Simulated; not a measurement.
## Geometry relaxation of LiTe18As12 (part 1 of 3)

LiTe18As12 (defect cell, 31 atoms in the cell), computed with DFT PBEsol, scalar-relativistic, plane waves, PAW, spin-polarised.

The structure derives from an entry of the Crystallography Open Database. It belongs to a series of runs on one base structure; here: Li interstitial, charge +0, atoms relaxed at the host's cell.

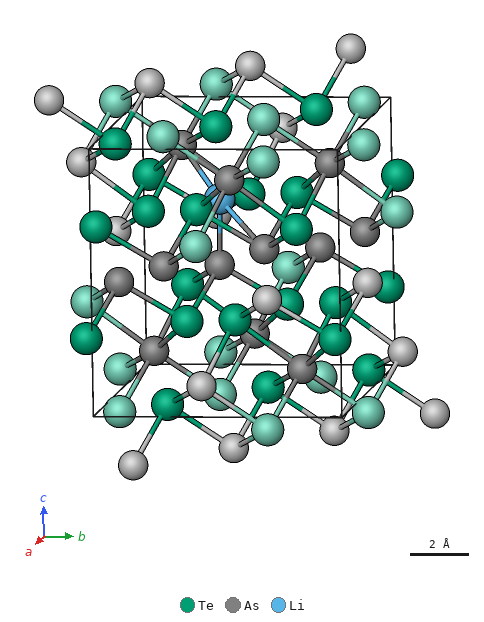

The starting structure (ball-and-stick view of the cell of the calculation, seen slightly off an axis; neighbours outside the cell are drawn fainter).

Input file:
```yaml
crystal:
  lattice:
    - [7.0709225405, 6.038150885, -0.0630632503]
    - [7.0709225405, -6.038150885, -0.0630632503]
    - [0.9545624239, 0.0, -9.6951203661]
  atoms:
    - { symbol: Te, position: [0.0293794659, 0.0293794659, 0.7144853018] }
    - { symbol: Te, position: [0.6960461326, 0.3627127993, 0.7144853018], spin: 0.143 }
    - { symbol: Te, position: [0.3627127993, 0.6960461326, 0.7144853018], spin: 0.143 }
    - { symbol: Te, position: [0.9706205341, 0.9706205341, 0.2855146982] }
    - { symbol: Te, position: [0.6372872007, 0.3039538674, 0.2855146982] }
    - { symbol: Te, position: [0.3039538674, 0.6372872007, 0.2855146982] }
    - { symbol: Te, position: [0.781652741, 0.781652741, 0.6592863656] }
    - { symbol: Te, position: [0.4483194076, 0.1149860743, 0.6592863656], spin: 0.143 }
    - { symbol: Te, position: [0.1149860743, 0.4483194076, 0.6592863656], spin: 0.143 }
    - { symbol: Te, position: [0.218347259, 0.218347259, 0.3407136344] }
    - { symbol: Te, position: [0.8850139257, 0.5516805924, 0.3407136344] }
    - { symbol: Te, position: [0.5516805924, 0.8850139257, 0.3407136344] }
    - { symbol: Te, position: [0.3766068207, 0.3766068207, 0.961898579], spin: 0.143 }
    - { symbol: Te, position: [0.0432734873, 0.709940154, 0.961898579] }
    - { symbol: Te, position: [0.709940154, 0.0432734873, 0.961898579] }
    - { symbol: Te, position: [0.6233931793, 0.6233931793, 0.038101421] }
    - { symbol: Te, position: [0.290059846, 0.9567265127, 0.038101421] }
    - { symbol: Te, position: [0.9567265127, 0.290059846, 0.038101421] }
    - { symbol: As, position: [0.2004828047, 0.2004828047, 0.8584854519] }
    - { symbol: As, position: [0.8671494714, 0.5338161381, 0.8584854519] }
    - { symbol: As, position: [0.5338161381, 0.8671494714, 0.8584854519] }
    - { symbol: As, position: [0.7995171953, 0.7995171953, 0.1415145481] }
    - { symbol: As, position: [0.4661838619, 0.1328505286, 0.1415145481] }
    - { symbol: As, position: [0.1328505286, 0.4661838619, 0.1415145481] }
    - { symbol: As, position: [0.6154447437, 0.6154447437, 0.5521830224] }
    - { symbol: As, position: [0.2821114103, 0.948778077, 0.5521830224] }
    - { symbol: As, position: [0.948778077, 0.2821114103, 0.5521830224] }
    - { symbol: As, position: [0.3845552563, 0.3845552563, 0.4478169776], spin: 0.143 }
    - { symbol: As, position: [0.051221923, 0.7178885897, 0.4478169776] }
    - { symbol: As, position: [0.7178885897, 0.051221923, 0.4478169776] }
    - { symbol: Li, position: [0.4166666667, 0.3958333333, 0.7], spin: 0.143 }
  host:
    lattice:
      - [7.0709225405, -2.0127169617, -0.0630632503]
      - [7.0709225405, 2.0127169617, -0.0630632503]
      - [-0.9545624239, 0.0, 9.6951203661]
    atoms:
      - { symbol: Te, position: [0.0293794659, 0.0293794659, 0.2855146982] }
      - { symbol: Te, position: [0.9706205341, 0.9706205341, 0.7144853018] }
      - { symbol: Te, position: [0.781652741, 0.781652741, 0.3407136344] }
      - { symbol: Te, position: [0.218347259, 0.218347259, 0.6592863656] }
      - { symbol: Te, position: [0.3766068207, 0.3766068207, 0.038101421] }
      - { symbol: Te, position: [0.6233931793, 0.6233931793, 0.961898579] }
      - { symbol: As, position: [0.2004828047, 0.2004828047, 0.1415145481] }
      - { symbol: As, position: [0.7995171953, 0.7995171953, 0.8584854519] }
      - { symbol: As, position: [0.6154447437, 0.6154447437, 0.4478169776] }
      - { symbol: As, position: [0.3845552563, 0.3845552563, 0.5521830224] }
basis:
  ecutwfc: 420
  xc_grid: 2
kpoints:
  mp_grid: { grid: [2, 2, 2], shift: [0.5, 0.5, 0.5] }
hamiltonian:
  xc: pbesol
scf:
  occupations: { method: gaussian, width: 0.02 }
output:
  forces: true
  stress: false
  eigenvalues: true
  populations: true
  charged_corrections: { defect_position: [0.41666667, 0.39583333, 0.7] }
  write_density: true
  write_potential: true
  elf: true
  volumetric_format: npy
magnetization:
  spin_polarized: true
relax:
  adjacent_minimum: "off"
  f_tol: 0.025
  max_steps: 45
```

Run on 4 threads of Arm Neoverse V2, 24 GiB of memory available, shared host.

Launched with:
```bash
dft run input.yaml --threads 4 --pin off --max-ram 10240MiB --backend cpu --events-out ev --progress --plain --runs-dir out
```

Log:
```
Engine: dft, aarch64-unknown-linux-gnu
Pseudopotentials: kind: paw
Pseudopotential: Te, paw, valence charge 16, recommended cutoff 420 eV (normal), Te.paw
Pseudopotential: As, paw, valence charge 15, recommended cutoff 420 eV (normal), As.paw
Pseudopotential: Li, paw, valence charge 3, recommended cutoff 420 eV (normal), Li.paw
Functional definition: PBEsol
  exchange = pbesol_x
  correlation = pbesol_c
Crystal: 31 atoms, lattice volume = 827.145 Å³
Basis set: ecut = 420 eV, 16183 PW (Γ), exchange–correlation on 128×128×144 points (8 copies of the dense FFT grid, shifted against one another)
Bands: 284, of which v1, the nominal top of the filled ones, is band 236 counted from 1 (235 counted from 0)
Symmetry: 1 space group operations
Space group: P1 (ITA 1), of the structure as read, at distance tolerance 9.4e-5 Å
Magnetic group: BNS 1.1 (UNI 1), of the structure as read, at distance tolerance 9.4e-5 Å
k-points: 4 of 8 (time reversal used)
Non-local potential: Te, projectors of the file, l = 0: 2, l = 1: 2, l = 2: 2, l = 3: 2
Non-local potential: As, projectors of the file, l = 0: 2, l = 1: 2, l = 2: 3, l = 3: 1
Non-local potential: Li, projectors of the file, l = 0: 3, l = 1: 2, l = 2: 1
PAW form: soft (Blöchl's): semilocal exchange-correlation on the pseudo side does not see the compensation charge
PAW frozen core: Te, regenerated for the run's functional, and the local potential with it (the file was generated under x = pbe(κ = 0.804, μ = 0.2195149727645171), c = pbe(β = 0.06672455060314922))
PAW frozen core: As, regenerated for the run's functional, and the local potential with it (the file was generated under x = pbe(κ = 0.804, μ = 0.2195149727645171), c = pbe(β = 0.06672455060314922))
PAW one-centre angular grid: Te, 590 points (default); XC on 64 Gauss nodes
PAW one-centre angular grid: As, 590 points (default); XC on 64 Gauss nodes
PAW one-centre angular grid: Li, 110 points (default); XC on 64 Gauss nodes
Initial density: superposition of atomic densities (chi_scale 0.1, normalization cell, long waves kept (reshape's long-wave potential 0.08 eV rms))
Starting moments: Σ|m| = 1.001 μB on 7 of 31 sites
Initial wavefunctions: pseudopotential atomic-orbital guess
Functional: x = pbesol(κ = 0.804, μ = 0.12345679012345678), c = pbesol(β = 0.046)
iter 1 solved again at ethr=1.90e-3 eV; its pass at ethr=3.10e-3 eV (dr2=8.93e0 eV) is discarded
SCF iter   1: F=—  HF=-182188.831040 eV  |F-HF|=—  |Δ(HF+E_count)|=         —  Δρ=1.02e-2 (↑9.73e-3 ↓1.02e-2)  dr2=9.04e0  dr2_m=1.31e-1  M=0.013 μB ∫|m|=0.122 μB  β_m=0.30  ethr=1.90e-3  ⟨swp⟩=3.0  Hψ=11125  notcnv=0
preconditioner: auto → Resta (q_TF=auto, 2.484 Å⁻¹)  ε∞=4.6  [insulator: Δε(μ)=0.056 eV  Ē_g=8.855 eV  σ=0.020 eV  W_gap=0.95  n_scr=210 (ndim 8)  ℏωp=16.8 eV  f_vac=0.006  D(μ)=2.24/eV (n_scr^D=6)  ε∞_Penn≈4.6]
spin=Collinear: Resta preconditioning applied to the charge; magnetization (m = ρ↑ − ρ↓) channel mixes plain (no charge-response kernel on spin).
SCF iter   2: F=—  HF=-182187.762988 eV  |F-HF|=—  |Δ(HF+E_count)|=    1.07e0  Δρ=6.99e-3 (↑6.88e-3 ↓6.99e-3)  dr2=2.40e0  dr2_m=6.53e-2  M=0.005 μB ∫|m|=0.096 μB  β_m=0.30  ethr=1.90e-3  ⟨swp⟩=4.0  Hψ=2724  notcnv=0
SCF iter   3: F=—  HF=-182187.355995 eV  |F-HF|=—  |Δ(HF+E_count)|=   4.07e-1  Δρ=3.84e-3 (↑3.84e-3 ↓3.76e-3)  dr2=3.77e-1  dr2_m=3.24e-2  M=0.006 μB ∫|m|=0.074 μB  β_m=0.30  ethr=5.10e-4  ⟨swp⟩=5.0  Hψ=3285  notcnv=0
SCF iter   4: F=—  HF=-182187.282723 eV  |F-HF|=—  |Δ(HF+E_count)|=   7.33e-2  Δρ=1.71e-3 (↑1.57e-3 ↓1.71e-3)  dr2=3.03e-2  dr2_m=1.61e-2  M=0.014 μB ∫|m|=0.054 μB  β_m=0.30  ethr=8.00e-5  ⟨swp⟩=3.0  Hψ=3036  notcnv=0  defer=336
SCF iter   5: F=—  HF=-182187.280565 eV  |F-HF|=—  |Δ(HF+E_count)|=   2.16e-3  Δρ=1.12e-3 (↑1.06e-3 ↓1.12e-3)  dr2=6.55e-3  dr2_m=8.02e-3  M=0.012 μB ∫|m|=0.042 μB  β_m=0.30  ethr=6.43e-6  ⟨swp⟩=2.0  Hψ=3292  notcnv=0  defer=336
SCF iter   6: F=—  HF=-182187.281342 eV  |F-HF|=—  |Δ(HF+E_count)|=   7.77e-4  Δρ=7.57e-4 (↑7.40e-4 ↓7.57e-4)  dr2=1.12e-3  dr2_m=4.01e-3  M=0.009 μB ∫|m|=0.032 μB  β_m=0.30  ethr=1.39e-6  ⟨swp⟩=2.0  Hψ=3820  notcnv=0  defer=336
SCF iter   7: F=—  HF=-182187.282030 eV  |F-HF|=—  |Δ(HF+E_count)|=   6.88e-4  Δρ=5.19e-4 (↑5.19e-4 ↓5.17e-4)  dr2=1.52e-4  dr2_m=2.00e-3  M=0.007 μB ∫|m|=0.025 μB  β_m=0.30  ethr=2.38e-7  ⟨swp⟩=2.0  Hψ=3820  notcnv=0  defer=336
Mixer restart at iter 7: flushing history
spin-set hold released at iteration 7 (site moments contracting): the magnetisation degrees of freedom join the quasi-Newton model from the next iteration; the mixer history was flushed
SCF iter   8: F=—  HF=-182187.282318 eV  |F-HF|=—  |Δ(HF+E_count)|=   2.87e-4  Δρ=3.68e-4 (↑3.66e-4 ↓3.68e-4)  dr2=8.41e-5  dr2_m=1.00e-3  M=0.005 μB ∫|m|=0.020 μB  β_m=0.65  ethr=3.23e-8  ⟨swp⟩=2.0  Hψ=3630  notcnv=0  defer=336
SCF iter   9: F=—  HF=-182187.282658 eV  |F-HF|=—  |Δ(HF+E_count)|=   3.40e-4  Δρ=1.68e-5 (↑1.68e-5 ↓1.47e-5)  dr2=1.29e-5  dr2_m=8.56e-7  M=0.001 μB ∫|m|=0.004 μB  β_m=0.63  ethr=3.32e-9  ⟨swp⟩=15.2  Hψ=20133  notcnv=0
SCF iter  10: F=—  HF=-182187.282659 eV  |F-HF|=—  |Δ(HF+E_count)|=   1.43e-6  Δρ=9.81e-6 (↑9.81e-6 ↓9.44e-6)  dr2=2.66e-6  dr2_m=3.40e-7  M=0.000 μB ∫|m|=0.002 μB  β_m=0.82  ethr=2.74e-9  ⟨swp⟩=10.1  Hψ=15129  notcnv=0
SCF iter  11: F=-182187.282661 eV  HF=-182187.282661 eV  |F-HF|=3.31e-7  |Δ(HF+E_count)|=   2.21e-6  Δρ=3.86e-6 (↑3.45e-6 ↓3.86e-6)  dr2=1.04e-6  dr2_m=2.88e-8  M=0.000 μB ∫|m|=0.001 μB  ethr=5.65e-10  ⟨swp⟩=9.4  Hψ=14007  notcnv=0
WARN: the starting moments were not kept: the SCF closed with an absolute magnetisation of 7.2e-4 μB, where they sum to 1.001 μB in size (7 sites). That is at most 0.1 of that sum. Measured as dr2_m measures the in/out step, that magnetisation stands 5.2e-9 eV from none, at or under the dr2_threshold of 1.6e-5 eV: it is no larger than a step whose dr2_m would equal this threshold. The system may hold no moment; this SCF shows only that its start led to no more than that. To try another start: raise the starting moments (crystal.atoms[].spin, magnetization.per_species, magnetization.initial_magnetization, or on a non-collinear deck that types none of these the spinor_matrix: blocks that start its atoms; where the total moment is fixed, keep their sum and leave initial_magnetization as it is; typed ones take the place of any that the run laid by itself, positive ones on a crystal's lanthanoids without a Hubbard term where scf.initial_density.shell_occupations: [] is typed) or, if the notice of its spin-set hold's release reads "site moments contracting" or "site moments show no strong build", lengthen the hold (scf.mixing.spin_hold: { on: { confirm: 4 } }). Each may lead to a state that holds a moment. A second SCF, from the converged charge density, with the starting moments and any scf.initial_density.shell_occupations laid on it anew, would have followed, and was not run: the deck does not ask for one (magnetization.retry_lost_moments is false, the default). To let it run, set magnetization.retry_lost_moments: true and run the deck again, where that key's refused combinations let it; where memory then withholds it, that run's warning says so.
SCF 1 converged in 11 iterations: F = -182187.282661 eV  dr2 = 1.04e-6
  greatest PAW one-centre occupation: 1.000 electrons in one spin orbital (limit 2), on the Li atom at site 30 (counted from 0), in its partial waves of l = 0
relax step   1: F+E_penalty+E_count = -182187.28266098 eV  Δ(F+E_penalty+E_count) = +0.000e0 eV  max|allowed force component| = 8.416e-1 eV/Å  Δτ_max = 0.0000 Å  (11 SCF iters, dr2 threshold 1.56e-5 eV, accepted)
Initial density: handed on by an earlier stage of this run
Starting moments: Σ|m| = 1.001 μB on 7 of 31 sites; this step starts from the density that it was given
Initial wavefunctions: those handed on with the density
iter 1 solved again at ethr=5.16e-5 eV; its pass at ethr=3.10e-3 eV (dr2=2.43e-1 eV) is discarded
SCF iter   1: F=—  HF=-182187.547012 eV  |F-HF|=—  |Δ(HF+E_count)|=         —  Δρ=2.50e-3 (↑2.50e-3 ↓2.30e-3)  dr2=2.50e-1  dr2_m=1.37e-2  M=0.000 μB ∫|m|=0.033 μB  β_m=0.30  ethr=5.16e-5  ⟨swp⟩=2.0  Hψ=7962  notcnv=0  defer=320
preconditioner: auto → Resta (q_TF=auto, 2.484 Å⁻¹)  ε∞=4.6  [insulator: Δε(μ)=0.109 eV  Ē_g=8.832 eV  σ=0.020 eV  W_gap=1.00  n_scr=210 (ndim 8)  ℏωp=16.8 eV  f_vac=0.008  D(μ)=0.01/eV (n_scr^D=0)  ε∞_Penn≈4.6]
spin=Collinear: Resta preconditioning applied to the charge; magnetization (m = ρ↑ − ρ↓) channel mixes plain (no charge-response kernel on spin).
SCF iter   2: F=—  HF=-182187.523532 eV  |F-HF|=—  |Δ(HF+E_count)|=   2.35e-2  Δρ=1.76e-3 (↑1.76e-3 ↓1.65e-3)  dr2=7.54e-2  dr2_m=7.08e-3  M=0.000 μB ∫|m|=0.025 μB  β_m=0.51  ethr=5.16e-5  ⟨swp⟩=2.0  Hψ=2276  notcnv=0  defer=320
SCF iter   3: F=—  HF=-182187.516108 eV  |F-HF|=—  |Δ(HF+E_count)|=   7.42e-3  Δρ=5.72e-4 (↑5.69e-4 ↓5.72e-4)  dr2=8.06e-3  dr2_m=6.49e-4  M=0.000 μB ∫|m|=0.010 μB  β_m=0.62  ethr=1.60e-5  ⟨swp⟩=2.5  Hψ=3908  notcnv=0  defer=320
SCF iter   4: F=—  HF=-182187.515906 eV  |F-HF|=—  |Δ(HF+E_count)|=   2.02e-4  Δρ=1.04e-4 (↑1.04e-4 ↓1.02e-4)  dr2=4.85e-4  dr2_m=2.47e-6  M=0.000 μB ∫|m|=0.002 μB  β_m=0.67  ethr=1.71e-6  ⟨swp⟩=2.0  Hψ=4032  notcnv=0  defer=320
SCF iter   5: F=—  HF=-182187.515881 eV  |F-HF|=—  |Δ(HF+E_count)|=   2.48e-5  Δρ=4.34e-5 (↑4.34e-5 ↓3.98e-5)  dr2=7.70e-5  dr2_m=1.36e-6  M=0.000 μB ∫|m|=0.001 μB  β_m=0.75  ethr=1.03e-7  ⟨swp⟩=2.0  Hψ=3800  notcnv=0  defer=320
SCF iter   6: F=-182187.515873 eV  HF=-182187.515881 eV  |F-HF|=7.99e-6  |Δ(HF+E_count)|=   2.35e-8  Δρ=1.37e-5 (↑1.37e-5 ↓1.36e-5)  dr2=1.34e-5  dr2_m=1.40e-7  M=0.000 μB ∫|m|=0.000 μB  ethr=9.40e-9  ⟨swp⟩=16.6  Hψ=20459  notcnv=0
the starting moments were not kept: the SCF closed with an absolute magnetisation of 2.0e-4 μB, where they sum to 1.001 μB in size (7 sites). That is at most 0.1 of that sum. Measured as dr2_m measures the in/out step, that magnetisation stands 1.3e-9 eV from none, at or under the dr2_threshold of 4.4e-5 eV: it is no larger than a step whose dr2_m would equal this threshold.
SCF 2 converged in 6 iterations: F = -182187.515873 eV  dr2 = 1.34e-5
[... from here on the iterations of each SCF are left out, up to the last one ...]
relax step   2: F+E_penalty+E_count = -182187.51587272 eV  Δ(F+E_penalty+E_count) = -2.332e-1 eV  max|allowed force component| = 3.544e-1 eV/Å  Δτ_max = 0.1947 Å  (6 SCF iters, dr2 threshold 4.43e-5 eV, accepted)
preconditioner: auto → Resta (q_TF=auto, 2.484 Å⁻¹)  ε∞=4.6  [insulator: Δε(μ)=0.128 eV  Ē_g=8.842 eV  σ=0.020 eV  W_gap=1.00  n_scr=210 (ndim 8)  ℏωp=16.8 eV  f_vac=0.008  D(μ)=0.00/eV (n_scr^D=0)  ε∞_Penn≈4.6]
spin=Collinear: Resta preconditioning applied to the charge; magnetization (m = ρ↑ − ρ↓) channel mixes plain (no charge-response kernel on spin).
the starting moments were not kept: the SCF closed with an absolute magnetisation of 4.6e-5 μB, where they sum to 1.001 μB in size (7 sites). That is at most 0.1 of that sum. Measured as dr2_m measures the in/out step, that magnetisation stands 2.1e-10 eV from none, at or under the dr2_threshold of 7.9e-6 eV: it is no larger than a step whose dr2_m would equal this threshold.
SCF 3 converged in 6 iterations: F = -182187.589451 eV  dr2 = 1.20e-6
relax step   3: F+E_penalty+E_count = -182187.58945121 eV  Δ(F+E_penalty+E_count) = -7.358e-2 eV  max|allowed force component| = 9.393e-2 eV/Å  Δτ_max = 0.0630 Å  (6 SCF iters, dr2 threshold 7.85e-6 eV, accepted)
preconditioner: auto → Resta (q_TF=auto, 2.484 Å⁻¹)  ε∞=4.6  [insulator: Δε(μ)=0.134 eV  Ē_g=8.850 eV  σ=0.020 eV  W_gap=1.00  n_scr=210 (ndim 8)  ℏωp=16.8 eV  f_vac=0.009  D(μ)=0.00/eV (n_scr^D=0)  ε∞_Penn≈4.6]
spin=Collinear: Resta preconditioning applied to the charge; magnetization (m = ρ↑ − ρ↓) channel mixes plain (no charge-response kernel on spin).
the starting moments were not kept: the SCF closed with an absolute magnetisation of 6.8e-6 μB, where they sum to 1.001 μB in size (7 sites). That is at most 0.1 of that sum. Measured as dr2_m measures the in/out step, that magnetisation stands 1.5e-12 eV from none, at or under the dr2_threshold of 1.0e-7 eV: it is no larger than a step whose dr2_m would equal this threshold.
SCF 4 converged in 8 iterations: F = -182187.598994 eV  dr2 = 2.14e-8
relax step   4: F+E_penalty+E_count = -182187.59899444 eV  Δ(F+E_penalty+E_count) = -9.543e-3 eV  max|allowed force component| = 1.120e-1 eV/Å  Δτ_max = 0.1374 Å  (8 SCF iters, accepted)
preconditioner: auto → Resta (q_TF=auto, 2.484 Å⁻¹)  ε∞=4.6  [insulator: Δε(μ)=0.138 eV  Ē_g=8.847 eV  σ=0.020 eV  W_gap=1.00  n_scr=210 (ndim 8)  ℏωp=16.8 eV  f_vac=0.009  D(μ)=0.00/eV (n_scr^D=0)  ε∞_Penn≈4.6]
spin=Collinear: Resta preconditioning applied to the charge; magnetization (m = ρ↑ − ρ↓) channel mixes plain (no charge-response kernel on spin).
the starting moments were not kept: the SCF closed with an absolute magnetisation of 5.3e-6 μB, where they sum to 1.001 μB in size (7 sites). That is at most 0.1 of that sum. Measured as dr2_m measures the in/out step, that magnetisation stands 4.7e-12 eV from none, at or under the dr2_threshold of 8.8e-7 eV: it is no larger than a step whose dr2_m would equal this threshold.
SCF 5 converged in 7 iterations: F = -182187.604032 eV  dr2 = 4.43e-8
relax step   5: F+E_penalty+E_count = -182187.60403169 eV  Δ(F+E_penalty+E_count) = -5.037e-3 eV  max|allowed force component| = 2.037e-2 eV/Å  Δτ_max = 0.0578 Å  (7 SCF iters, dr2 threshold 8.82e-7 eV, accepted)
iter 1 solved again at ethr=9.41e-12 eV; its pass at ethr=3.10e-3 eV (dr2=4.43e-8 eV) is discarded
SCF iter   1: F=—  HF=-182187.604032 eV  |F-HF|=—  |Δ(HF+E_count)|=         —  Δρ=7.71e-7 (↑6.57e-7 ↓7.71e-7)  dr2=4.43e-8  dr2_m=7.37e-10  M=-0.000 μB ∫|m|=0.000 μB  β_m=0.30  ethr=9.41e-12  ⟨swp⟩=1.0  Hψ=5296  notcnv=0
preconditioner: auto → Resta (q_TF=auto, 2.484 Å⁻¹)  ε∞=4.6  [insulator: Δε(μ)=0.135 eV  Ē_g=8.846 eV  σ=0.020 eV  W_gap=1.00  n_scr=210 (ndim 8)  ℏωp=16.8 eV  f_vac=0.009  D(μ)=0.00/eV (n_scr^D=0)  ε∞_Penn≈4.6]
spin=Collinear: Resta preconditioning applied to the charge; magnetization (m = ρ↑ − ρ↓) channel mixes plain (no charge-response kernel on spin).
SCF iter   2: F=-182187.604032 eV  HF=-182187.604032 eV  |F-HF|=1.11e-9  |Δ(HF+E_count)|=   5.12e-9  Δρ=5.30e-7 (↑4.40e-7 ↓5.30e-7)  dr2=8.61e-9  dr2_m=3.84e-10  M=-0.000 μB ∫|m|=0.000 μB  ethr=9.41e-12  ⟨swp⟩=7.0  Hψ=9916  notcnv=0
the starting moments were not kept: the SCF closed with an absolute magnetisation of 4.0e-6 μB, where they sum to 1.001 μB in size (7 sites). That is at most 0.1 of that sum. Measured as dr2_m measures the in/out step, that magnetisation stands 2.5e-12 eV from none, at or under the dr2_threshold of 1.0e-7 eV: it is no larger than a step whose dr2_m would equal this threshold.
SCF 6 converged in 2 iterations: F = -182187.604032 eV  dr2 = 8.61e-9
relax step   6: F+E_penalty+E_count = -182187.60403172 eV  Δ(F+E_penalty+E_count) = -3.137e-8 eV  max|allowed force component| = 2.036e-2 eV/Å  Δτ_max = 0.0000 Å  (2 SCF iters, accepted)
```

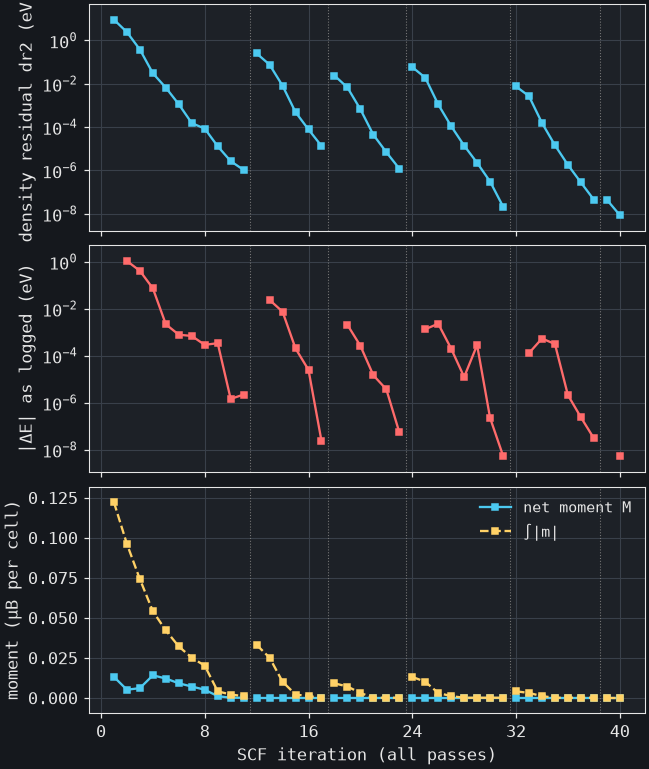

Convergence of the self-consistent field: density residual dr2, size of the energy change and magnetic moment against the SCF iteration. The dotted lines part the SCF passes of the relaxation: geometry steps, rejected trials and re-solves on a re-selected basis. The 6 passes take 2 to 11 iterations each, 40 in all. The net moment stays at 0.0 μB per cell, and ∫|m| falls to zero.

Cost: the PBEsol relaxation behind this (31 atoms in its input) needed 12 min on 4 threads of Arm Neoverse V2. The machine was shared, so the time is rough. The program was a development build.
